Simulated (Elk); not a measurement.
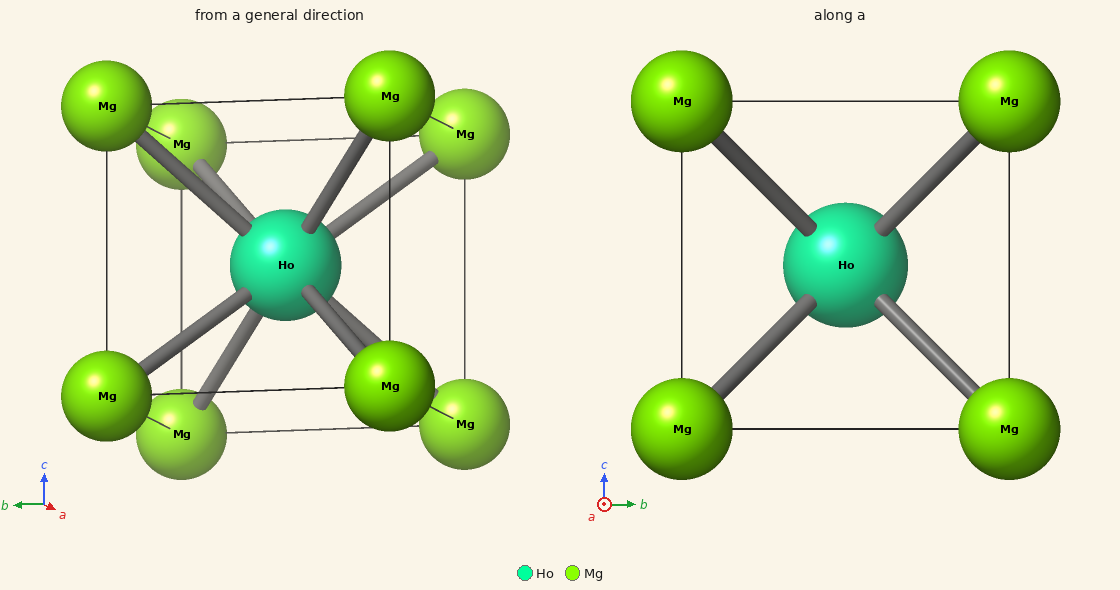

This ball-and-stick model is shown from a general direction and along the a axis. Lines trace the edges of the conventional unit cell.

Pairs joined by sticks: Ho–Mg up to 3.66 Å (cut-off distances).

> What ratio of elements does the structure have?

HoMg. The cell holds 1 Ho, 1 Mg, counting shared atoms by their share.

> Which Bravais lattice does it have?

Primitive cubic.

> Which known structure type is this?

Caesium chloride (CsCl, B2) type.

The initial geometry was a structure listed in the Materials Project. Earlier steps of the study may have refined or changed the cell and positions. It was run through Elk as a DFT input.

Timing: the Elk run behind this (2 atoms in its input) needed 8.4 min (wall time) on one thread (processor not recorded).
